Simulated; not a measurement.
## Geometry relaxation, with input and output: Ge$_{48}$Si (part 4 of 4)

Continued. System: Ge$_{48}$Si (defect cell, 49 atoms in the cell). Method: DFT PBE, scalar-relativistic, plane waves, PAW, spin-polarised; cutoff 420 eV, 2×2×2 k-mesh, Gaussian smearing of 0.05 eV, collinear spins. The structure derives from a Materials Project entry.

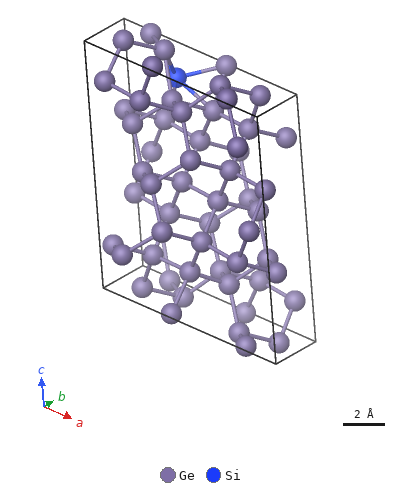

**Figure 1.** The geometry at step 11 of the log (ball-and-stick view of the cell of the calculation, seen slightly off an axis).

**Trajectory as extended XYZ, continued**
```
49
Lattice="-5.9964 3.4620 6.5994 5.9964 -3.4620 6.5994 5.9964 10.3860 -6.5994" Properties=species:S:1:pos:R:3:forces:R:3 step=10 energy=-206790.14959
Ge   -2.0313    1.2161    7.0107   -0.0001   0.0040  -0.0074
Ge    4.2187   -2.3455    6.9551    0.0062   0.0184   0.0225
Ge    1.9990    1.1287    0.4131    0.0027   0.0135  -0.0074
Ge    1.9937    1.2173    7.0315    0.0113  -0.0011  -0.0111
Ge   -0.0078    4.7046    0.4225    0.0019  -0.0111   0.0016
Ge    0.0055    4.6473    7.0203   -0.0026  -0.0067   0.0034
Ge    3.9413    4.6249    7.0223   -0.0010  -0.0007  -0.0048
Ge    3.9737    4.5982    0.4222    0.0085   0.0028  -0.0055
Ge    7.9704    4.6828    0.4224    0.0061   0.0270  -0.0004
Ge    1.9443    8.0656    0.4233    0.0116  -0.0083  -0.0042
Ge    5.8108    8.1040    0.3756    0.0052  -0.0120  -0.0042
Ge    0.0309   11.4933    0.4130    0.0049   0.0022  -0.0015
Ge    1.9736   -1.1595    3.8059   -0.0061  -0.0053  -0.0051
Ge    1.9815   -1.1285   10.1661    0.0247   0.0229   0.0215
Ge    0.1176    2.4269    3.7460   -0.0273  -0.0230   0.0085
Ge   -0.0034    2.3412   10.2991   -0.0004   0.0089   0.0047
Ge   -2.0141    5.7996    3.7465    0.0037   0.0001   0.0013
Ge    3.9924    2.2958    3.6985    0.0016   0.0001  -0.0082
Ge    7.9790    2.3558    3.7099   -0.0025  -0.0033   0.0075
Ge    2.0132    5.7810    3.7304    0.0021  -0.0084  -0.0040
Ge    5.9439    5.7776    3.7396   -0.0089   0.0072  -0.0069
Ge   -0.0398    9.1927    3.6991   -0.0132   0.0103   0.0088
Ge    3.8584    9.3125    3.7414    0.0081  -0.0110  -0.0047
Ge    4.0402    9.1903   -2.8882   -0.0129  -0.0025   0.0008
Ge   -1.7774    1.1165    2.9487    0.0058   0.0183  -0.0253
Ge   -2.0307    1.2161    9.4907   -0.0001   0.0038   0.0074
Ge    1.9946    1.2178    9.4710    0.0093  -0.0017   0.0098
Ge    2.0000    1.1287    2.8898    0.0025   0.0129   0.0072
Ge    6.0031    1.1851    2.8825   -0.0040  -0.0071  -0.0037
Ge   -0.0070    4.7040    2.8814    0.0013  -0.0106  -0.0018
Ge    3.9740    4.5974    2.8813    0.0086   0.0041   0.0051
Ge   -2.0542    8.0869    2.8804   -0.0019  -0.0005   0.0049
Ge    1.9449    8.0653    2.8800    0.0107  -0.0082   0.0043
Ge    7.9705    4.6828    2.8811    0.0075   0.0267   0.0005
Ge    6.0273    8.0311   -3.7097    0.0057   0.0025   0.0016
Ge    5.8107    8.1039    2.9287    0.0069  -0.0107   0.0035
Ge   -4.0232    2.3027    6.0954   -0.0053  -0.0055   0.0079
Ge    1.9807   -1.1288    6.3346    0.0279   0.0246  -0.0191
Ge    6.1129   -1.0344    6.1570   -0.0262  -0.0252  -0.0082
Ge   -0.0037    2.3413    6.2033   -0.0007   0.0089  -0.0054
Ge    3.9812    2.3375    6.1565    0.0040   0.0003  -0.0011
Ge   -2.0051    5.7585    6.2045    0.0031  -0.0007   0.0082
Ge    1.9817    5.8179    6.1931   -0.0017  -0.0038  -0.0077
Ge    2.0124    5.7812   -0.4268    0.0038  -0.0082   0.0042
Ge    5.9439    5.7780   -0.4361   -0.0094   0.0060   0.0068
Ge    5.9558    5.7307    6.2036   -0.0128   0.0098  -0.0085
Ge    3.8585    9.3120   -0.4378    0.0073  -0.0097   0.0039
Ge    4.0400    9.1905    6.1917   -0.0122  -0.0019  -0.0008
Si    8.0835    7.6077    1.6514   -0.0538  -0.0481   0.0009
49
Lattice="-5.9964 3.4620 6.5994 5.9964 -3.4620 6.5994 5.9964 10.3860 -6.5994" Properties=species:S:1:pos:R:3:forces:R:3 step=11 energy=-206790.14921 accepted=F
Ge   -2.0283    1.2150    7.0116   -0.0008  -0.0064   0.0125
Ge    4.2035   -2.3351    6.9642   -0.0582  -0.0385   0.0036
Ge    2.0012    1.1385    0.4126    0.0025  -0.0117   0.0132
Ge    2.0096    1.2173    7.0294   -0.0196   0.0017   0.0152
Ge   -0.0039    4.6858    0.4212    0.0001  -0.0007  -0.0003
Ge    0.0108    4.6423    7.0211    0.0039   0.0088  -0.0044
Ge    3.9410    4.6271    7.0215   -0.0039   0.0001   0.0098
Ge    3.9821    4.5983    0.4223   -0.0200  -0.0039   0.0091
Ge    7.9679    4.6888    0.4202    0.0009  -0.0115   0.0193
Ge    1.9430    8.0597    0.4223   -0.0013   0.0068   0.0102
Ge    5.8086    8.1047    0.3668    0.0405   0.0390   0.0079
Ge    0.0275   11.5014    0.4139   -0.0034   0.0002   0.0028
Ge    1.9751   -1.1545    3.7970   -0.0003   0.0039  -0.0034
Ge    1.9934   -1.1258   10.1795   -0.0160  -0.0218  -0.0244
Ge    0.1045    2.4101    3.7541    0.0421   0.0368  -0.0039
Ge    0.0032    2.3360   10.2929   -0.0035  -0.0044  -0.0019
Ge   -2.0015    5.8015    3.7483   -0.0014  -0.0035   0.0011
Ge    3.9992    2.2975    3.6954   -0.0066  -0.0056   0.0095
Ge    7.9774    2.3581    3.7142   -0.0024  -0.0078  -0.0057
Ge    2.0134    5.7716    3.7253   -0.0027   0.0032   0.0034
Ge    5.9426    5.7833    3.7440    0.0066  -0.0293   0.0064
Ge   -0.0427    9.1994    3.6961    0.0179  -0.0008  -0.0072
Ge    3.8554    9.3107    3.7409   -0.0323   0.0265   0.0068
Ge    4.0342    9.1995   -2.8892    0.0223   0.0143  -0.0100
Ge   -1.7923    1.1270    2.9380   -0.0648  -0.0379  -0.0024
Ge   -2.0287    1.2147    9.4909   -0.0005  -0.0059  -0.0122
Ge    2.0089    1.2166    9.4726   -0.0175   0.0015  -0.0146
Ge    2.0011    1.1388    2.8912    0.0017  -0.0110  -0.0130
Ge    6.0065    1.1803    2.8815    0.0047   0.0096   0.0051
Ge   -0.0044    4.6862    2.8815    0.0005  -0.0011   0.0007
Ge    3.9822    4.5992    2.8810   -0.0206  -0.0057  -0.0088
Ge   -2.0560    8.0890    2.8814   -0.0036   0.0002  -0.0099
Ge    1.9423    8.0597    2.8811   -0.0004   0.0065  -0.0103
Ge    7.9683    4.6890    2.8830   -0.0013  -0.0115  -0.0189
Ge    6.0243    8.0394   -3.7095   -0.0052   0.0001  -0.0028
Ge    5.8087    8.1051    2.9368    0.0381   0.0357  -0.0102
Ge   -4.0214    2.3072    6.1066   -0.0006   0.0045  -0.0003
Ge    1.9945   -1.1250    6.3230   -0.0248  -0.0239   0.0245
Ge    6.1011   -1.0527    6.1485    0.0407   0.0394   0.0037
Ge    0.0034    2.3361    6.2091   -0.0032  -0.0045   0.0025
Ge    3.9956    2.3398    6.1543   -0.0013  -0.0040  -0.0015
Ge   -1.9969    5.7587    6.2072   -0.0074  -0.0048  -0.0095
Ge    1.9816    5.8199    6.1884   -0.0030  -0.0074   0.0056
Ge    2.0139    5.7716   -0.4221   -0.0044   0.0029  -0.0038
Ge    5.9422    5.7829   -0.4406    0.0066  -0.0283  -0.0062
Ge    5.9544    5.7374    6.2068    0.0175  -0.0008   0.0066
Ge    3.8558    9.3112   -0.4376   -0.0318   0.0244  -0.0065
Ge    4.0339    9.1993    6.1925    0.0220   0.0138   0.0103
Si    8.0304    7.5901    1.6512    0.0942   0.0126   0.0022
49
Lattice="-5.9964 3.4620 6.5994 5.9964 -3.4620 6.5994 5.9964 10.3860 -6.5994" Properties=species:S:1:pos:R:3:forces:R:3 step=12 energy=-206790.15233
Ge   -2.0304    1.2156    7.0113   -0.0030  -0.0016   0.0017
Ge    4.2107   -2.3422    6.9611   -0.0038   0.0036  -0.0085
Ge    1.9993    1.1340    0.4131   -0.0017  -0.0007   0.0011
Ge    1.9995    1.2175    7.0306    0.0007   0.0037   0.0006
Ge   -0.0070    4.6954    0.4221   -0.0011  -0.0018   0.0000
Ge    0.0062    4.6452    7.0207    0.0028  -0.0004   0.0005
Ge    3.9408    4.6267    7.0218   -0.0008  -0.0007   0.0015
Ge    3.9763    4.5983    0.4224   -0.0006  -0.0006  -0.0009
Ge    7.9703    4.6863    0.4221   -0.0003  -0.0021  -0.0040
Ge    1.9442    8.0624    0.4229   -0.0020   0.0015   0.0005
Ge    5.8147    8.1078    0.3716    0.0088   0.0054   0.0050
Ge    0.0307   11.4969    0.4136    0.0012  -0.0029  -0.0002
Ge    1.9743   -1.1565    3.8017    0.0026   0.0009   0.0018
Ge    1.9908   -1.1270   10.1716   -0.0050  -0.0031   0.0145
Ge    0.1102    2.4191    3.7494    0.0006   0.0004   0.0001
Ge   -0.0016    2.3396   10.2968   -0.0010  -0.0035  -0.0004
Ge   -2.0092    5.8007    3.7470    0.0014   0.0009  -0.0014
Ge    3.9941    2.2968    3.6975    0.0010   0.0014   0.0031
Ge    7.9767    2.3565    3.7118    0.0034  -0.0001  -0.0001
Ge    2.0123    5.7760    3.7282   -0.0011   0.0008   0.0010
Ge    5.9432    5.7803    3.7397    0.0014   0.0067   0.0010
Ge   -0.0405    9.1963    3.6989    0.0018  -0.0007  -0.0002
Ge    3.8573    9.3118    3.7410    0.0005  -0.0004   0.0013
Ge    4.0388    9.1942   -2.8892   -0.0011   0.0011   0.0055
Ge   -1.7857    1.1199    2.9419   -0.0030   0.0034   0.0078
Ge   -2.0302    1.2156    9.4906   -0.0033  -0.0016  -0.0016
Ge    1.9998    1.2175    9.4716    0.0004   0.0037  -0.0008
Ge    1.9997    1.1341    2.8902   -0.0019  -0.0011  -0.0011
Ge    6.0029    1.1832    2.8821    0.0026  -0.0004  -0.0007
Ge   -0.0067    4.6952    2.8814   -0.0014  -0.0016  -0.0001
Ge    3.9765    4.5982    2.8809   -0.0005  -0.0003   0.0010
Ge   -2.0554    8.0887    2.8810   -0.0007  -0.0010  -0.0016
Ge    1.9443    8.0623    2.8804   -0.0021   0.0015  -0.0006
Ge    7.9704    4.6864    2.8813   -0.0003  -0.0023   0.0039
Ge    6.0271    8.0349   -3.7098    0.0016  -0.0028   0.0001
Ge    5.8148    8.1080    2.9322    0.0087   0.0047  -0.0056
Ge   -4.0222    2.3055    6.1007    0.0025   0.0007  -0.0009
Ge    1.9905   -1.1270    6.3302   -0.0044  -0.0038  -0.0138
Ge    6.1063   -1.0427    6.1534    0.0009   0.0001  -0.0002
Ge   -0.0018    2.3396    6.2053   -0.0009  -0.0034   0.0005
Ge    3.9869    2.3387    6.1559    0.0017   0.0007   0.0013
Ge   -2.0026    5.7589    6.2054    0.0013   0.0011  -0.0031
Ge    1.9801    5.8185    6.1910    0.0039  -0.0002   0.0003
Ge    2.0120    5.7761   -0.4247   -0.0009   0.0008  -0.0010
Ge    5.9430    5.7803   -0.4363    0.0018   0.0067  -0.0010
Ge    5.9557    5.7342    6.2038    0.0021  -0.0008   0.0002
Ge    3.8574    9.3118   -0.4377    0.0004  -0.0006  -0.0009
Ge    4.0386    9.1943    6.1925   -0.0010   0.0011  -0.0054
Si    8.0637    7.5892    1.6516   -0.0122  -0.0124  -0.0002
```

The run was set up as follows.

**Input file**
```yaml
crystal:
  lattice:
    - [-5.996379, 3.462011, 6.599378]
    - [5.996379, -3.462011, 6.599378]
    - [5.996379, 10.386033, -6.599378]
  atoms:
    - { symbol: Ge, position: [0.698117, 0.364784, 0.0] }
    - { symbol: Ge, position: [0.201048356, 0.8670756004, 0.0018619967] }
    - { symbol: Ge, position: [0.03145, 0.198117, 0.166667] }
    - { symbol: Ge, position: [0.53145, 0.698117, 0.166667] }
    - { symbol: Ge, position: [0.364784, 0.031451, 0.333333] }
    - { symbol: Ge, position: [0.864784, 0.531451, 0.333333] }
    - { symbol: Ge, position: [0.698117, 0.864784, 0.5] }
    - { symbol: Ge, position: [0.198117, 0.364784, 0.5] }
    - { symbol: Ge, position: [0.03145, 0.698117, 0.666667] }
    - { symbol: Ge, position: [0.53145, 0.198117, 0.666667] }
    - { symbol: Ge, position: [0.3706291968, 0.5307267383, 0.8352093106], spin: 0.5 }
    - { symbol: Ge, position: [0.864784, 0.031451, 0.833333] }
    - { symbol: Ge, position: [0.114784, 0.448117, 0.0] }
    - { symbol: Ge, position: [0.6211331585, 0.9467544571, -0.0019869372], spin: 0.5 }
    - { symbol: Ge, position: [0.448117, 0.28145, 0.166667] }
    - { symbol: Ge, position: [0.948117, 0.78145, 0.166667] }
    - { symbol: Ge, position: [0.781451, 0.114784, 0.333333] }
    - { symbol: Ge, position: [0.281451, 0.614784, 0.333333] }
    - { symbol: Ge, position: [0.114784, 0.948117, 0.5] }
    - { symbol: Ge, position: [0.614784, 0.448117, 0.5] }
    - { symbol: Ge, position: [0.448117, 0.78145, 0.666667] }
    - { symbol: Ge, position: [0.948117, 0.28145, 0.666667] }
    - { symbol: Ge, position: [0.781451, 0.614784, 0.833333] }
    - { symbol: Ge, position: [0.281451, 0.114784, 0.833333] }
    - { symbol: Ge, position: [0.3744407997, 0.0510732233, 0.001789378] }
    - { symbol: Ge, position: [0.885216, 0.551883, 0.0] }
    - { symbol: Ge, position: [0.718549, 0.885216, 0.166667] }
    - { symbol: Ge, position: [0.218549, 0.385216, 0.166667] }
    - { symbol: Ge, position: [0.051883, 0.71855, 0.333333] }
    - { symbol: Ge, position: [0.551883, 0.21855, 0.333333] }
    - { symbol: Ge, position: [0.385216, 0.551883, 0.5] }
    - { symbol: Ge, position: [0.885216, 0.051883, 0.5] }
    - { symbol: Ge, position: [0.718549, 0.385216, 0.666667] }
    - { symbol: Ge, position: [0.218549, 0.885216, 0.666667] }
    - { symbol: Ge, position: [0.051883, 0.21855, 0.833333] }
    - { symbol: Ge, position: [0.5581635535, 0.7221719263, 0.8395061892], spin: 0.5 }
    - { symbol: Ge, position: [0.801883, 0.135216, 0.0] }
    - { symbol: Ge, position: [0.3030263844, 0.6387526549, 0.0002098529], spin: 0.5 }
    - { symbol: Ge, position: [0.135216, 0.968549, 0.166667] }
    - { symbol: Ge, position: [0.635216, 0.468549, 0.166667] }
    - { symbol: Ge, position: [0.46855, 0.801883, 0.333333] }
    - { symbol: Ge, position: [0.96855, 0.301883, 0.333333] }
    - { symbol: Ge, position: [0.801883, 0.635216, 0.5] }
    - { symbol: Ge, position: [0.301883, 0.135216, 0.5] }
    - { symbol: Ge, position: [0.135216, 0.468549, 0.666667] }
    - { symbol: Ge, position: [0.635216, 0.968549, 0.666667] }
    - { symbol: Ge, position: [0.46855, 0.301883, 0.833333] }
    - { symbol: Ge, position: [0.96855, 0.801883, 0.833333] }
    - { symbol: Si, position: [0.4218915981, 0.7538915376, 0.9205268713], spin: 0.5 }
magnetization:
  spin_polarized: true
basis:
  ecutwfc: 420
  fft_grid_basis: typed
kpoints:
  mp_grid: { grid: [2, 2, 2] }
hamiltonian:
  xc: pbe
  pseudopotentials: { kind: paw }
scf:
  occupations: { method: gaussian, width: 0.05 }
output:
  forces: true
  stress: false
  eigenvalues: false
  bader: false
  write_density: false
  volumetric_format: npy
  populations: true
relax:
  adjacent_minimum: "off"
  max_steps: 30
  f_tol: 0.05
```

Run as:
```bash
dft run input.yaml --threads 8 --pin off --max-ram 16384MiB --backend cpu --events-out ev --progress --plain --runs-dir out
```

**Key numbers**

| quantity | value |
| --- | --- |
| outcome | converged |
| electrons treated | 676 |
| free energy | −206790.1523 eV |
| Fermi energy | 9.000 eV |
| net moment of the cell | 0.00 μB |
| integrated absolute moment | 0.00 μB |
| final volume | 1096.00 Å³ |
| largest force (length of the vector) at the end | 0.017 eV/Å |
| hardware | 8 threads of Arm Neoverse V2, 24 GiB of memory available, shared host |
| wall time | 17 min (CPU time 2.1 h) |
| peak memory | 12 GiB |

**Notes**

Notes on the run: starting moments were lost or changed.
